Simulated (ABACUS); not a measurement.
# KTaO3 (Pm-3m) in ABACUS: equation of state, part 2 of 2

ABACUS 3.10.1. The steps go on from the part before.

**5. Equation of state, PBEsol, 12.69 Å³/atom**

Contents of INPUT:

```
INPUT_PARAMETERS
suffix              KTaO3
calculation         scf
basis_type          pw
pseudo_dir          ./
symmetry            1
dft_functional      pbesol
ecutwfc             84
pseudo_rcut         7
nspin               1
nbands              24
ks_solver           dav
smearing_method     fd
smearing_sigma      0.00367493
scf_thr             1e-08
scf_nmax            100
mixing_type         broyden
mixing_beta         0.7
cal_force           1
cal_stress          1
kpar                4
```

Contents of STRU:

```
ATOMIC_SPECIES
Ta 180.9479 Ta.upf
K 39.0983 K.upf
O 15.9990 O.upf

LATTICE_CONSTANT
1.8897261246

LATTICE_VECTORS
3.9883000000 0.0000000000 0.0000000000
0.0000000000 3.9883000000 0.0000000000
0.0000000000 0.0000000000 3.9883000000

ATOMIC_POSITIONS
Direct

Ta
0.0
1
0.0000000000 0.0000000000 0.0000000000 1 1 1

K
0.0
1
0.5000000000 0.5000000000 0.5000000000 1 1 1

O
0.0
3
0.0000000000 0.0000000000 0.5000000000 1 1 1
0.0000000000 0.5000000000 0.0000000000 1 1 1
0.5000000000 0.0000000000 0.0000000000 1 1 1
```

Contents of KPT:

```
K_POINTS
0
Gamma
7 7 7 0 0 0
```

Potentials or basis: PseudoDojo NC SR 0.4.1 PBEsol standard, plane waves.

Started as:

```console
$ OMP_NUM_THREADS=1 mpirun -np 4 abacus > log
```

running log:

```text
ABACUS v3.10.1

               Atomic-orbital Based Ab-initio Computation at UStc

 ------------------------------------------------------------------------------------

 READING GENERAL INFORMATION
                           global_out_dir = OUT.KTaO3/
                           global_in_card = INPUT
                               pseudo_dir = ./
                              orbital_dir =
                                    DSIZE = 4
                                    GSIZE = 1

 READING UNITCELL INFORMATION
                                    ntype = 3
                  lattice constant (Bohr) = 1.88973
              lattice constant (Angstrom) = 1

 READING ATOM TYPE 1
                               atom label = Ta
                      L=0, number of zeta = 1
                      L=1, number of zeta = 1
                      L=2, number of zeta = 1
             number of atom for this type = 1

 READING ATOM TYPE 2
                               atom label = K
                      L=0, number of zeta = 1
                      L=1, number of zeta = 1
                      L=2, number of zeta = 1
             number of atom for this type = 1

 READING ATOM TYPE 3
                               atom label = O
                      L=0, number of zeta = 1
                      L=1, number of zeta = 1
                      L=2, number of zeta = 1
             number of atom for this type = 3

                        TOTAL ATOM NUMBER = 5
DIRECT COORDINATES
    atom                   x                   y                   z     mag                  vx                  vy                  vz
taud_Ta1            0.0000000000        0.0000000000        0.0000000000  0.0000        0.0000000000        0.0000000000        0.0000000000
taud_K1            0.5000000000        0.5000000000        0.5000000000  0.0000        0.0000000000        0.0000000000        0.0000000000
taud_O1            0.0000000000        0.0000000000        0.5000000000  0.0000        0.0000000000        0.0000000000        0.0000000000
taud_O2            0.0000000000        0.5000000000        0.0000000000  0.0000        0.0000000000        0.0000000000        0.0000000000
taud_O3            0.5000000000        0.0000000000        0.0000000000  0.0000        0.0000000000        0.0000000000        0.0000000000

                          Volume (Bohr^3) = 428.115
[... 254 lines left out ...]

 Density error is 1.60538743623
                          Error Threshold = 0.01
----------------------------------------------------------
     Energy           Rydberg                 eV
----------------------------------------------------------
 E_KohnSham     -288.8768385571      -3930.3710246029
 E_Harris       -286.1027185119      -3892.6271850519
 E_Fermi        0.8565373833         11.6537889635
----------------------------------------------------------
[... 87 lines left out ...]
 Density error is 8.14456516586e-10
                          Error Threshold = 6.15071184428e-11
----------------------------------------------------------
     Energy           Rydberg                 eV
----------------------------------------------------------
 E_KohnSham     -289.5907279474      -3940.0839880519
 E_KS(sigma->0) -289.5907279474      -3940.0839880519
 E_Harris       -289.5908492311      -3940.0856382019
 E_band         -18.8640213580       -256.6581776629
 E_one_elec     -71.9207548844       -978.5320708887
 E_Hartree      56.6027330586        770.1196919701
 E_xc           -66.9082332884       -910.3332158350
 E_Ewald        -207.3644728332      -2821.3383932983
 E_entropy(-TS) -0.0000000000        -0.0000000001
 E_descf        0.0000000000         0.0000000000
 E_exx          0.0000000000         0.0000000000
 E_Fermi        0.7163139502         9.7459512801
----------------------------------------------------------

 charge density convergence is achieved
 final etot is -3940.0839881 eV
 EFERMI = 9.7459512801 eV

 STATE ENERGY(eV) AND OCCUPATIONS    NSPIN == 1
 1/5 kpoint (Cartesian) = 0.0000 0.0000 0.0000 (5497 pws)
       1       -58.8567     0.00583090
       2       -25.3670     0.00583090
       3       -25.3670     0.00583090
       4       -25.3670     0.00583090
       5       -18.4657     0.00583090
       6       -8.77723     0.00583090
[... 120 lines left out ...]
      23        11.8199    6.77484e-20
      24        15.6187    6.84173e-53

------------------------------------------------------------------------------------------
 TOTAL-FORCE (eV/Angstrom)
------------------------------------------------------------------------------------------
                       Ta1         0.0000000000         0.0000000000         0.0000000000
                        K1         0.0000000000         0.0000000000         0.0000000000
                        O1         0.0000000000         0.0000000000         0.0000000000
                        O2         0.0000000000         0.0000000000         0.0000000000
                        O3         0.0000000000         0.0000000000         0.0000000000
------------------------------------------------------------------------------------------

----------------------------------------------------------------
 TOTAL-STRESS (KBAR)
----------------------------------------------------------------
       -17.0026188763        -0.0000000000        -0.0000000000
        -0.0000000000       -17.0026188763        -0.0000000000
        -0.0000000000        -0.0000000000       -17.0026188763
----------------------------------------------------------------
 TOTAL-PRESSURE: -17.002619 KBAR

 --------------------------------------------
 !FINAL_ETOT_IS -3940.0839880519229155 eV
 --------------------------------------------
```

stdout:

```text
ABACUS v3.10.1

               Atomic-orbital Based Ab-initio Computation at UStc

%%%%%%%%%%%%%%%%%%%%%%%%%%%%%%%%%%%%%%%%%%%%%%%%%%%%%%%%%%%%%%%%%%%%%%%%%%%%%%%%%%%%%%%%%%%%%%%%%%%%%%%%%
 Warning: the number of valence electrons in pseudopotential > 5 for Ta: [Xe] 4f14 5d3 6s2
[... 37 lines left out ...]
 TOTAL-STRESS (KBAR)
----------------------------------------------------------------
       -17.0026188763        -0.0000000000        -0.0000000000
        -0.0000000000       -17.0026188763        -0.0000000000
        -0.0000000000        -0.0000000000       -17.0026188763
----------------------------------------------------------------
 TOTAL-PRESSURE: -17.002619 KBAR
```

Run time: 6.1 s. Hardware: 4 MPI ranks of AMD EPYC 9R45 (Zen 5), shared host; peak memory 0.52 GiB.

What came out:

```yaml
Free_energy: -3940.0840 eV
Pressure: -1.7 GPa
Band_gap_on_the_k_mesh: 2.21 eV, indirect (least direct gap 2.79 eV)
```

Caveat: there are fewer bands than atomic start orbitals, so a level may be missed at k points of high symmetry; spin-orbit coupling is left out, which moves the levels of the heavy elements; an odd mesh through Γ misses points on the zone boundary, where band edges often lie.

**6. Equation of state, PBEsol, 12.94 Å³/atom (volume scaled by 1.02)**

INPUT is that of step 5.

STRU: that of step 5 with these lines changed.

```diff
@@ -9,5 +9,5 @@
 LATTICE_VECTORS
-3.9883000000 0.0000000000 0.0000000000
-0.0000000000 3.9883000000 0.0000000000
-0.0000000000 0.0000000000 3.9883000000
+4.0147133525 0.0000000000 0.0000000000
+0.0000000000 4.0147133525 0.0000000000
+0.0000000000 0.0000000000 4.0147133525
```

KPT is that of step 5.

Potentials or basis: PseudoDojo NC SR 0.4.1 PBEsol standard, plane waves.

Started as:

```console
$ OMP_NUM_THREADS=1 mpirun -np 4 abacus > log
```

It took 6.1 s on 4 MPI ranks of AMD EPYC 9R45 (Zen 5), shared host; peak memory 0.56 GiB.

It converged, with:

```yaml
Free_energy: -3940.0559 eV
Pressure: -5.4 GPa
Band_gap_on_the_k_mesh: 2.16 eV, indirect (least direct gap 2.75 eV)
```

Caveat: there are fewer bands than atomic start orbitals, so a level may be missed at k points of high symmetry; spin-orbit coupling is left out, which moves the levels of the heavy elements; an odd mesh through Γ misses points on the zone boundary, where band edges often lie.

**7. Equation of state, PBEsol, 13.20 Å³/atom (volume scaled by 1.04)**

INPUT is that of step 6.

STRU: that of step 6 with these lines changed.

```diff
@@ -9,5 +9,5 @@
 LATTICE_VECTORS
-4.0147133525 0.0000000000 0.0000000000
-0.0000000000 4.0147133525 0.0000000000
-0.0000000000 0.0000000000 4.0147133525
+4.0407836503 0.0000000000 0.0000000000
+0.0000000000 4.0407836503 0.0000000000
+0.0000000000 0.0000000000 4.0407836503
```

KPT is that of step 6.

Started as:

```console
$ OMP_NUM_THREADS=1 mpirun -np 4 abacus > log
```

It took 5.8 s on 4 MPI ranks of AMD EPYC 9R45 (Zen 5), shared host; peak memory 0.56 GiB.

Results (log left out):

```
Free energy            : -3940.0000 eV
Pressure               : -8.7 GPa
Band gap on the k mesh : 2.12 eV, indirect (least direct gap 2.71 eV)
```

Caveat: there are fewer bands than atomic start orbitals, so a level may be missed at k points of high symmetry; spin-orbit coupling is left out, which moves the levels of the heavy elements; an odd mesh through Γ misses points on the zone boundary, where band edges often lie.

**8. Equation of state, PBEsol, 13.45 Å³/atom (volume scaled by 1.06)**

INPUT is that of step 7.

STRU: that of step 7 with these lines changed.

```diff
@@ -9,5 +9,5 @@
 LATTICE_VECTORS
-4.0407836503 0.0000000000 0.0000000000
-0.0000000000 4.0407836503 0.0000000000
-0.0000000000 0.0000000000 4.0407836503
+4.0665218197 0.0000000000 0.0000000000
+0.0000000000 4.0665218197 0.0000000000
+0.0000000000 0.0000000000 4.0665218197
```

KPT is that of step 7.

Started as:

```console
$ OMP_NUM_THREADS=1 mpirun -np 4 abacus > log
```

It took 6 s on 4 MPI ranks of AMD EPYC 9R45 (Zen 5), shared host; peak memory 0.56 GiB.

Results (log left out):

```
Free energy            : -3939.9193 eV
Pressure               : -11.7 GPa
Band gap on the k mesh : 2.07 eV, indirect (least direct gap 2.67 eV)
```

Caveat: there are fewer bands than atomic start orbitals, so a level may be missed at k points of high symmetry; spin-orbit coupling is left out, which moves the levels of the heavy elements; an odd mesh through Γ misses points on the zone boundary, where band edges often lie.

**9. Equation of state, PBEsol**

Potentials or basis: PseudoDojo NC SR 0.4.1 PBEsol standard, plane waves.

This step only gathers the single runs of the series.

What came out:

```
Equilibrium volume                      : 12.58 Å³/atom
Bulk modulus                            : 203 GPa
Pressure derivative of the bulk modulus : 4.5
```

Energy against volume, from the lowest point:
| volume (Å³/atom) | energy (meV/atom) |
| --- | --- |
| 11.927 | 23.30 |
| 12.180 | 8.08 |
| 12.434 | 0.58 |
| 12.688 | 0.00 |
| 12.942 | 5.62 |
| 13.196 | 16.80 |
| 13.449 | 32.94 |

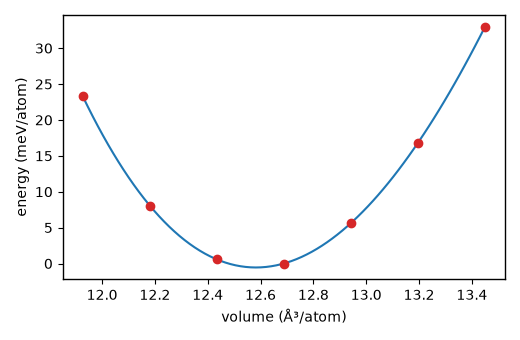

Energy against volume with the fitted curve.

Spin-orbit coupling is left out, which matters for the levels of Ta.
